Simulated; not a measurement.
Run report: Ta8HN8, nudged elastic band (part 1 of 2)

Ta8HN8 (defect cell, 17 atoms in the cell), computed with DFT PBE, scalar-relativistic, plane waves, PAW, no spin polarisation.

The structure derives from an entry of the Crystallography Open Database. It belongs to a series of runs on one base structure; here: climbing-image band for the jump of H by 2.89 A.

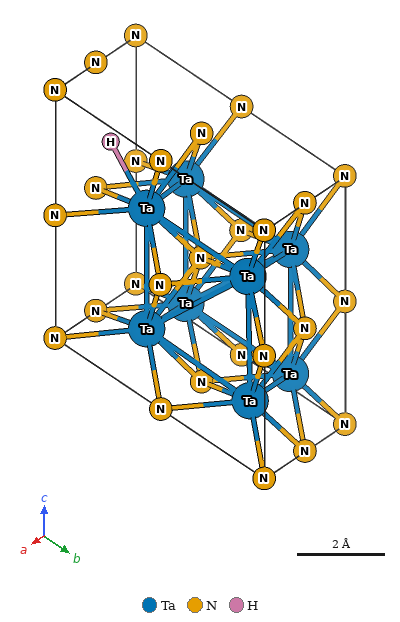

Fig. 1: The input geometry (ball-and-stick view of the cell of the calculation, seen slightly off an axis).

Summary

```csv
quantity,value
outcome,converged
"highest image above the start",1.853 eV
"highest image above the end",1.853 eV
electrons treated,145
hardware,"4 threads of Arm Neoverse V2, 24 GiB of memory available, shared host"
wall time,10 min (CPU time 34 min)
peak memory,2.6 GiB
```

Notes

Spin–orbit coupling is left out, which matters for Ta. The cell holds an odd number of electrons but the run has no spin polarisation. The order of the saddle point was not checked.

Input file
```yaml
crystal:
  lattice:
    - [0.0, 0.0, -5.7955432031]
    - [5.9003693593, 0.0, 0.0]
    - [-2.9501846797, -5.1098697569, 0.0]
  atoms:
    - { symbol: Ta, position: [0.250021412, 0.8333347434, 0.1666654351] }
    - { symbol: Ta, position: [0.7500206619, 0.8333369708, 0.1666635628] }
    - { symbol: Ta, position: [0.2499980596, 0.3328956319, 0.165786237] }
    - { symbol: Ta, position: [0.7499940434, 0.338394045, 0.1767821751] }
    - { symbol: Ta, position: [0.249997513, 0.8342141953, 0.6671047687] }
    - { symbol: Ta, position: [0.7499934545, 0.8232181961, 0.6616063296] }
    - { symbol: Ta, position: [0.2500043965, 0.3328952635, 0.6671051475] }
    - { symbol: Ta, position: [0.7500019404, 0.3383924497, 0.6616079984] }
    - { symbol: "N", position: [0.4975213638, 0.5038833295, 0.0019360079] }
    - { symbol: "N", position: [0.0025301723, 0.5039145367, 0.0019608243] }
    - { symbol: "N", position: [0.4975095004, -0.0019353394, 0.0019361966] }
    - { symbol: "N", position: [0.0025246805, -0.0019593545, 0.0019587482] }
    - { symbol: "N", position: [0.5012261392, 0.5000041171, 0.4999967941] }
    - { symbol: "N", position: [-0.0012569931, 0.49999859, 0.5000012315] }
    - { symbol: "N", position: [0.4975204125, -0.0019351149, 0.4961175468] }
    - { symbol: "N", position: [0.0025298275, -0.0019613744, 0.4960849189] }
    - { symbol: H, position: [0.7504576267, 0.1666654702, 0.8333354614] }
basis:
  ecutwfc: 420
  xc_grid: 2
kpoints:
  mp_grid: { grid: [4, 5, 5], shift: [0.5, 0.0, 0.0] }
hamiltonian:
  xc: pbe
scf:
  occupations: { method: gaussian, width: 0.1 }
output:
  forces: true
neb:
  images: 5
  f_tol: 0.05
  max_iterations: 70
  order_check: false
  final_atoms:
    - { symbol: Ta, position: [0.2499793381, 0.8333369708, 0.1666635628] }
    - { symbol: Ta, position: [0.749978588, 0.8333347434, 0.1666654351] }
    - { symbol: Ta, position: [0.2500059566, 0.338394045, 0.1767821751] }
    - { symbol: Ta, position: [0.7500019404, 0.3328956319, 0.165786237] }
    - { symbol: Ta, position: [0.2500065455, 0.8232181961, 0.6616063296] }
    - { symbol: Ta, position: [0.750002487, 0.8342141953, 0.6671047687] }
    - { symbol: Ta, position: [0.2499980596, 0.3383924497, 0.6616079984] }
    - { symbol: Ta, position: [0.7499956035, 0.3328952635, 0.6671051475] }
    - { symbol: "N", position: [0.5024786362, 0.5038833295, 0.0019360079] }
    - { symbol: "N", position: [-0.0025301723, 0.5039145367, 0.0019608243] }
    - { symbol: "N", position: [0.5024904996, -0.0019353394, 0.0019361966] }
    - { symbol: "N", position: [-0.0025246805, -0.0019593545, 0.0019587482] }
    - { symbol: "N", position: [0.4987738608, 0.5000041171, 0.4999967941] }
    - { symbol: "N", position: [0.0012569931, 0.49999859, 0.5000012315] }
    - { symbol: "N", position: [0.5024795875, -0.0019351149, 0.4961175468] }
    - { symbol: "N", position: [-0.0025298275, -0.0019613744, 0.4960849189] }
    - { symbol: H, position: [1.2495423733, 0.1666654702, 0.8333354614] }
```

Launched with:
```bash
dft run input.yaml --threads 4 --pin off --max-ram 10240MiB --backend cpu --events-out ev --progress --plain --runs-dir out
```

The program's output
```
Warning: neb: disabling space-group detection — the band's intermediate images generally break the endpoint symmetry, so no spatial operation reduces the k-mesh or symmetrises the density, except that a semilocal band can use its path's symmetry ahead of convergence; time reversal is kept, so that k and −k are solved as one point where they differ and the mesh holds both, and exact exchange and, on two spinor components, a DFT+U term hold to it where the run has them: on two components no moment then forms, and a state that bears one, which a typed moment (crystal.atoms[].spin; refused beside efield: under a hybrid functional) reaches, can lie lower, under hf by electronvolts; crystal.symmetry.detect: false (a key that needs symmetry detection or time reversal refuses this as the deck is read) with time_reversal: false beside it drops time reversal too
Engine: dft, aarch64-unknown-linux-gnu
Pseudopotentials: kind: paw
Pseudopotential: Ta, paw, valence charge 13, recommended cutoff 420 eV (normal), Ta.paw
Pseudopotential: N, paw, valence charge 5, recommended cutoff 420 eV (normal), N.paw
Pseudopotential: H, paw, valence charge 1, recommended cutoff 420 eV (normal), H.paw
Functional definition: PBE
  parameter kappa = 0.804
  parameter beta = 0.06672455060314922
  exchange = pbe_x(kappa = kappa, mu = beta*pi^2/3)
  correlation = pbe_c(beta = beta)
parallel-image band execution: 2 concurrent image workers
NEB image 0
Crystal: 17 atoms, lattice volume = 174.736 Å³
Basis set: ecut = 420 eV, 3379 PW (Γ), exchange–correlation on 80×80×80 points (8 copies of the dense FFT grid, shifted against one another)
Bands: 90, of which v1, the nominal top of the filled ones, is band 73 counted from 1 (72 counted from 0)
Symmetry: 1 space group operations
k-points: 50 of 100 (time reversal used)
Non-local potential: Ta, projectors of the file, l = 0: 3, l = 1: 2, l = 2: 2, l = 3: 1
Non-local potential: N, projectors of the file, l = 0: 2, l = 1: 2, l = 2: 1
Non-local potential: H, projectors of the file, l = 0: 2, l = 1: 1
PAW form: soft (Blöchl's): semilocal exchange-correlation on the pseudo side does not see the compensation charge
PAW one-centre angular grid: Ta, 590 points (default); XC on 64 Gauss nodes
PAW one-centre angular grid: N, 110 points (default); XC on 64 Gauss nodes
PAW one-centre angular grid: H, 110 points (default); XC on 64 Gauss nodes
Initial density: superposition of atomic densities (neutral atoms: chi_scale 0, normalization atom), corrected by the library's trained network
Initial wavefunctions: pseudopotential atomic-orbital guess
Functional: x = pbe(κ = 0.804, μ = 0.2195149727645171), c = pbe(β = 0.06672455060314922)
SCF iter   1: F=—  HF=-82562.845370 eV  |F-HF|=—  |Δ(HF+E_count)|=         —  Δρ=1.09e-2  dr2=4.19e-1  ethr=1.77e-3  ⟨swp⟩=5.6  Hψ=17183  notcnv=0  defer=1
preconditioner: auto → Resta (q_TF=auto, 2.645 Å⁻¹)  ε∞=7.6  [insulator: Δε(μ)=0.234 eV  Ē_g=9.843 eV  σ=0.100 eV  W_gap=0.75  n_scr=58 (ndim 8)  ℏωp=25.3 eV  f_vac=0.000  D(μ)=1.69/eV (n_scr^D=8)  ε∞_Penn≈7.6]
SCF iter   2: F=—  HF=-82562.789214 eV  |F-HF|=—  |Δ(HF+E_count)|=   5.62e-2  Δρ=5.00e-3  dr2=3.64e-2  ethr=2.89e-4  ⟨swp⟩=1.3  Hψ=5299  notcnv=0  defer=52
SCF iter   3: F=—  HF=-82562.785935 eV  |F-HF|=—  |Δ(HF+E_count)|=   3.28e-3  Δρ=2.16e-3  dr2=6.98e-3  ethr=2.51e-5  ⟨swp⟩=2.0  Hψ=5517  notcnv=0  defer=52
SCF iter   4: F=—  HF=-82562.785404 eV  |F-HF|=—  |Δ(HF+E_count)|=   5.31e-4  Δρ=6.36e-4  dr2=6.81e-4  ethr=4.81e-6  ⟨swp⟩=2.0  Hψ=5902  notcnv=0  defer=52
SCF iter   5: F=—  HF=-82562.785317 eV  |F-HF|=—  |Δ(HF+E_count)|=   8.75e-5  Δρ=2.07e-4  dr2=5.14e-5  ethr=4.70e-7  ⟨swp⟩=2.0  Hψ=5999  notcnv=0  defer=52
SCF iter   6: F=—  HF=-82562.785425 eV  |F-HF|=—  |Δ(HF+E_count)|=   1.08e-4  Δρ=4.11e-5  dr2=4.04e-6  ethr=3.55e-8  ⟨swp⟩=2.0  Hψ=5753  notcnv=0  defer=86
SCF iter   7: F=—  HF=-82562.785425 eV  |F-HF|=—  |Δ(HF+E_count)|=   2.49e-8  Δρ=1.59e-5  dr2=5.06e-7  ethr=2.78e-9  ⟨swp⟩=2.0  Hψ=6148  notcnv=0  defer=128
SCF iter   8: F=-82562.785425 eV  HF=-82562.785425 eV  |F-HF|=4.75e-8  |Δ(HF+E_count)|=   4.73e-8  Δρ=4.91e-6  dr2=6.24e-8  ethr=6.90e-11  ⟨swp⟩=4.3  Hψ=14067  notcnv=0
SCF 1 converged in 8 iterations: F = -82562.785425 eV  dr2 = 6.24e-8
  greatest PAW one-centre occupation: 0.999 electrons in one spin orbital (limit 2), on the Ta atom at site 0 (counted from 0), in its partial waves of l = 0
NSCF: frozen V_eff on 50 k-points
NEB image 6
SCF iter   1: F=—  HF=-82562.845342 eV  |F-HF|=—  |Δ(HF+E_count)|=         —  Δρ=1.09e-2  dr2=4.19e-1  ethr=1.77e-3  ⟨swp⟩=5.6  Hψ=17201  notcnv=0  defer=1
SCF iter   2: F=—  HF=-82562.789210 eV  |F-HF|=—  |Δ(HF+E_count)|=   5.61e-2  Δρ=5.00e-3  dr2=3.65e-2  ethr=2.89e-4  ⟨swp⟩=1.3  Hψ=5299  notcnv=0  defer=53
SCF iter   3: F=—  HF=-82562.785932 eV  |F-HF|=—  |Δ(HF+E_count)|=   3.28e-3  Δρ=2.16e-3  dr2=6.97e-3  ethr=2.51e-5  ⟨swp⟩=2.0  Hψ=5519  notcnv=0  defer=53
SCF iter   4: F=—  HF=-82562.785403 eV  |F-HF|=—  |Δ(HF+E_count)|=   5.29e-4  Δρ=6.35e-4  dr2=6.80e-4  ethr=4.81e-6  ⟨swp⟩=2.0  Hψ=5902  notcnv=0  defer=53
SCF iter   5: F=—  HF=-82562.785316 eV  |F-HF|=—  |Δ(HF+E_count)|=   8.74e-5  Δρ=2.07e-4  dr2=5.13e-5  ethr=4.69e-7  ⟨swp⟩=2.0  Hψ=5999  notcnv=0  defer=53
SCF iter   6: F=—  HF=-82562.785425 eV  |F-HF|=—  |Δ(HF+E_count)|=   1.09e-4  Δρ=4.11e-5  dr2=4.03e-6  ethr=3.54e-8  ⟨swp⟩=2.0  Hψ=5753  notcnv=0  defer=87
SCF iter   7: F=—  HF=-82562.785425 eV  |F-HF|=—  |Δ(HF+E_count)|=   2.80e-8  Δρ=1.59e-5  dr2=5.04e-7  ethr=2.78e-9  ⟨swp⟩=2.0  Hψ=6148  notcnv=0  defer=129
SCF iter   8: F=-82562.785425 eV  HF=-82562.785425 eV  |F-HF|=4.67e-8  |Δ(HF+E_count)|=   4.81e-8  Δρ=4.90e-6  dr2=6.17e-8  ethr=6.90e-11  ⟨swp⟩=4.3  Hψ=14065  notcnv=0
SCF 2 converged in 8 iterations: F = -82562.785425 eV  dr2 = 6.17e-8
[... from here on the iterations of each SCF are left out, up to the last one ...]
NSCF: frozen V_eff on 50 k-points
NEB end point (image 0): max|allowed force component| = 3.235e-3 eV/Å (the criterion of neb.relax_end_points is 1.000e-2)
NEB end point (image 6): max|allowed force component| = 3.235e-3 eV/Å (the criterion of neb.relax_end_points is 1.000e-2)
NEB image 1
preconditioner: auto → Resta (q_TF=auto, 2.645 Å⁻¹)  ε∞=7.6  [insulator: Δε(μ)=0.202 eV  Ē_g=9.826 eV  σ=0.100 eV  W_gap=0.72  n_scr=58 (ndim 8)  ℏωp=25.3 eV  f_vac=0.000  D(μ)=1.83/eV (n_scr^D=8)  ε∞_Penn≈7.6]
SCF 3 converged in 8 iterations: F = -82562.563932 eV  dr2 = 6.63e-8
NEB image 2
preconditioner: auto → Resta (q_TF=auto, 2.645 Å⁻¹)  ε∞=7.7  [insulator: Δε(μ)=0.133 eV  Ē_g=9.792 eV  σ=0.100 eV  W_gap=0.59  n_scr=58 (ndim 8)  ℏωp=25.3 eV  f_vac=0.000  D(μ)=2.36/eV (n_scr^D=8)  ε∞_Penn≈7.7]
preconditioner: auto → Kerker (q_TF=auto, 2.645 Å⁻¹)  [metal: Δε(μ)=0.092 eV  Ē_g=9.836 eV  σ=0.100 eV  W_gap=0.45  n_scr=58 (ndim 8)  ℏωp=25.3 eV  f_vac=0.000  D(μ)=2.86/eV (n_scr^D=20)]
SCF 4 converged in 9 iterations: F = -82561.691131 eV  dr2 = 1.65e-8
NEB image 3
preconditioner: auto → Resta (q_TF=auto, 2.645 Å⁻¹)  ε∞=7.7  [insulator: Δε(μ)=0.165 eV  Ē_g=9.776 eV  σ=0.100 eV  W_gap=0.66  n_scr=58 (ndim 8)  ℏωp=25.3 eV  f_vac=0.000  D(μ)=1.93/eV (n_scr^D=8)  ε∞_Penn≈7.7]
preconditioner: auto → Kerker (q_TF=auto, 2.645 Å⁻¹)  [metal: Δε(μ)=0.056 eV  Ē_g=9.826 eV  σ=0.100 eV  W_gap=0.30  n_scr=58 (ndim 8)  ℏωp=25.3 eV  f_vac=0.000  D(μ)=2.98/eV (n_scr^D=20)]
SCF 5 converged in 9 iterations: F = -82560.875129 eV  dr2 = 2.39e-8
NEB image 4
SCF 6 converged in 9 iterations: F = -82561.691131 eV  dr2 = 1.65e-8
NEB image 5
SCF 7 converged in 8 iterations: F = -82562.563932 eV  dr2 = 6.55e-8
NEB iter   1: max|band force component| = 5.584e-1 eV/Å  barrier→ = 1.9103 eV  barrier← = 1.9103 eV  Δτ_max = 0.0352 Å  (59 SCF iters)
NEB image 1
Initial density: handed on by an earlier stage of this run
Initial wavefunctions: those handed on with the density
preconditioner: auto → Resta (q_TF=auto, 2.645 Å⁻¹)  ε∞=7.6  [insulator: Δε(μ)=0.188 eV  Ē_g=9.862 eV  σ=0.100 eV  W_gap=0.69  n_scr=58 (ndim 8)  ℏωp=25.3 eV  f_vac=0.000  D(μ)=1.76/eV (n_scr^D=8)  ε∞_Penn≈7.6]
SCF 8 converged in 7 iterations: F = -82562.569822 eV  dr2 = 1.92e-8
NEB image 2
preconditioner: auto → Kerker (q_TF=auto, 2.645 Å⁻¹)  [metal: Δε(μ)=0.083 eV  Ē_g=9.840 eV  σ=0.100 eV  W_gap=0.38  n_scr=58 (ndim 8)  ℏωp=25.3 eV  f_vac=0.000  D(μ)=3.42/eV (n_scr^D=20)]
SCF 9 converged in 8 iterations: F = -82561.704375 eV  dr2 = 4.09e-8
NEB image 3
preconditioner: auto → Kerker (q_TF=auto, 2.645 Å⁻¹)  [metal: Δε(μ)=0.083 eV  Ē_g=9.825 eV  σ=0.100 eV  W_gap=0.43  n_scr=58 (ndim 8)  ℏωp=25.3 eV  f_vac=0.000  D(μ)=3.37/eV (n_scr^D=20)]
SCF 10 converged in 8 iterations: F = -82560.876936 eV  dr2 = 4.68e-8
NEB image 4
SCF 11 converged in 8 iterations: F = -82561.704375 eV  dr2 = 4.07e-8
NEB image 5
SCF 12 converged in 7 iterations: F = -82562.569821 eV  dr2 = 1.92e-8
NEB iter   2: max|band force component| = 1.071e0 eV/Å  barrier→ = 1.9085 eV  barrier← = 1.9085 eV  Δτ_max = 0.0176 Å  (38 SCF iters)
[... from here on the SCF iterations and repeated set-up lines of each step are left out, up to the last step ...]
NEB image 1
SCF 13 converged in 6 iterations: F = -82562.590867 eV  dr2 = 3.30e-8
NEB image 2
SCF 14 converged in 7 iterations: F = -82561.747683 eV  dr2 = 8.20e-8
NEB image 3
SCF 15 converged in 8 iterations: F = -82560.928099 eV  dr2 = 9.97e-9
NEB image 4
SCF 16 converged in 7 iterations: F = -82561.747683 eV  dr2 = 8.42e-8
NEB image 5
SCF 17 converged in 6 iterations: F = -82562.590867 eV  dr2 = 3.30e-8
NEB iter   3: max|band force component| = 3.543e-1 eV/Å  barrier→ = 1.8573 eV  barrier← = 1.8573 eV  CI = image 3  Δτ_max = 0.0063 Å  (34 SCF iters)
NEB image 1
SCF 18 converged in 4 iterations: F = -82562.591346 eV  dr2 = 6.80e-8
NEB image 2
SCF 19 converged in 6 iterations: F = -82561.751275 eV  dr2 = 4.91e-8
NEB image 3
SCF 20 converged in 6 iterations: F = -82560.931124 eV  dr2 = 8.35e-8
NEB image 4
SCF 21 converged in 6 iterations: F = -82561.751275 eV  dr2 = 4.90e-8
NEB image 5
SCF 22 converged in 4 iterations: F = -82562.591346 eV  dr2 = 6.80e-8
NEB iter   4: max|band force component| = 8.389e-2 eV/Å  barrier→ = 1.8543 eV  barrier← = 1.8543 eV  CI = image 3  Δτ_max = 0.0065 Å  (26 SCF iters)
NEB image 1
SCF 23 converged in 4 iterations: F = -82562.591454 eV  dr2 = 1.05e-8
NEB image 2
preconditioner: auto → Kerker (q_TF=auto, 2.645 Å⁻¹)  [metal: Δε(μ)=0.043 eV  Ē_g=9.833 eV  σ=0.100 eV  W_gap=0.23  n_scr=58 (ndim 8)  ℏωp=25.3 eV  f_vac=0.000  D(μ)=3.25/eV (n_scr^D=20)]
SCF 24 converged in 5 iterations: F = -82561.751982 eV  dr2 = 1.89e-8
NEB image 3
preconditioner: auto → Kerker (q_TF=auto, 2.645 Å⁻¹)  [metal: Δε(μ)=0.080 eV  Ē_g=9.824 eV  σ=0.100 eV  W_gap=0.42  n_scr=58 (ndim 8)  ℏωp=25.3 eV  f_vac=0.000  D(μ)=3.69/eV (n_scr^D=20)]
SCF 25 converged in 6 iterations: F = -82560.932276 eV  dr2 = 6.18e-8
NEB image 4
SCF 26 converged in 5 iterations: F = -82561.751982 eV  dr2 = 1.88e-8
NEB image 5
iter 1 solved again at ethr=9.61e-9 eV; its pass at ethr=3.10e-3 eV (dr2=1.39e-5 eV) is discarded
SCF iter   1: F=—  HF=-82562.591377 eV  |F-HF|=—  |Δ(HF+E_count)|=         —  Δρ=8.62e-5  dr2=1.38e-5  ethr=9.61e-9  ⟨swp⟩=3.0  Hψ=18695  notcnv=0
SCF iter   2: F=—  HF=-82562.591455 eV  |F-HF|=—  |Δ(HF+E_count)|=   7.78e-5  Δρ=5.00e-5  dr2=4.36e-6  ethr=9.51e-9  ⟨swp⟩=1.0  Hψ=4500  notcnv=0
SCF iter   3: F=—  HF=-82562.591454 eV  |F-HF|=—  |Δ(HF+E_count)|=   1.34e-6  Δρ=9.73e-6  dr2=1.91e-7  ethr=3.00e-9  ⟨swp⟩=2.0  Hψ=6388  notcnv=0
SCF iter   4: F=-82562.591454 eV  HF=-82562.591454 eV  |F-HF|=2.63e-9  |Δ(HF+E_count)|=   2.62e-8  Δρ=3.32e-6  dr2=1.05e-8  ethr=6.90e-11  ⟨swp⟩=4.1  Hψ=13995  notcnv=0
SCF 27 converged in 4 iterations: F = -82562.591454 eV  dr2 = 1.05e-8
NEB image 1
NSCF: frozen V_eff on 50 k-points
NEB image 2
NSCF: frozen V_eff on 50 k-points
NEB image 4
NSCF: frozen V_eff on 50 k-points
NEB image 5
NSCF: frozen V_eff on 50 k-points
NEB image 3
NSCF: frozen V_eff on 50 k-points
the band table was solved once a step of the walk had ended and its energy, with any forces and stress, was formed, with the checks that follow a solve (18557 applications of the Hamiltonian). They found nothing against the state; the energy, forces and stress were not computed again (output.eigenvalues in the input reference)
NEB iter   5: max|band force component| = 1.550e-2 eV/Å  barrier→ = 1.8531 eV  barrier← = 1.8531 eV  CI = image 3  Δτ_max = 0.0000 Å  (24 SCF iters)
```

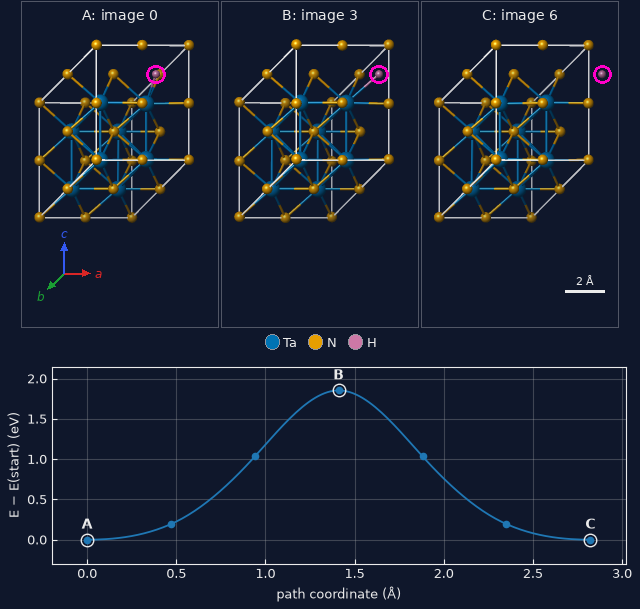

Fig. 2: Images of the last band (counted from 0; ball-and-stick, simulation cell, seen at an oblique angle), with the moving atom and its periodic copies ringed, above the energy along the path; the line is a cubic interpolation that uses the forces. The highest image is number 3, 1.853 eV above the start and 1.853 eV above the end (the climbing image); start and end have the same energy. The path is 2.82 Å long, and H17 moves most (2.89 Å). The band converged in 5 iterations.

```
SCF converged after 6 iterations
Free energy (F): -82560.932276 eV
Harris-Foulkes:  -82560.932276 eV  (|F-HF|=4.51e-8)
Internal energy: -82560.914246 eV  (E = F + TS)
E sigma→0 (E₀):  -82560.923261 eV
Entropy (-TS):   -0.018030 eV (-1.061 meV/atom)
Fermi energy:    21.010769 eV
--- Per-component energies (eV) ---
  E_band       = -423.478532
  E_kinetic    = 4011.124284
  E_local      = -4843.708584  (includes V_loc(G=0)·N_el)
  E_nonlocal   = 480.024231
  E_hartree    = 1631.608303
  E_xc         = -2249.635316
  E_vxc        = -2272.119635  (∫ρ·V_xc dr)
  E_paw        = -68194.280012  (= ΣΔE_a)
  E_vpaw       = -1062.015505  (= ΣTr[D̂ρ^β])
  E_aug_tail   = 0.000747  (compensation charges beyond the density's cutoff)
  E_ewald      = -13396.047900
  E_smearing   = -0.018030  (= −TS)
  E_closure    = -0.000000  (closes the sum)
  Σ components = -82560.932276   (vs F -82560.932276, Δ=0.00e0)
--- Forces (eV/Å), atoms counted from 1 ---
  atom   1  Ta     0.00000702     0.00000374    -0.00600651
  atom   2  Ta     0.00000704     0.00000370     0.00600651
  atom   3  Ta     0.00000113     0.00825955     0.00826679
  atom   4  Ta     0.00000114     0.00825968    -0.00826678
  atom   5  Ta     0.00715318    -0.00412900     0.00826637
  atom   6  Ta     0.00715334    -0.00412905    -0.00826633
  atom   7  Ta    -0.00714892    -0.00412783     0.00826575
  atom   8  Ta    -0.00714908    -0.00412789    -0.00826576
  atom   9  N      0.01342430    -0.00775051    -0.00000005
  atom  10  N      0.01295925    -0.00749143     0.00000001
  atom  11  N     -0.01342971    -0.00775344    -0.00000006
  atom  12  N     -0.01296576    -0.00748579     0.00000002
  atom  13  N      0.00000263     0.00000156    -0.00000004
  atom  14  N     -0.00000239    -0.00000148    -0.00000001
  atom  15  N     -0.00000014     0.01550108    -0.00000003
  atom  16  N     -0.00000807     0.01496717     0.00000000
  atom  17  H     -0.00000498    -0.00000005     0.00000009
  max |Σ_I F_I| component: 1.88e-8 eV/Å
--- Band table (eV; the first three rows and the last of 50) ---
```
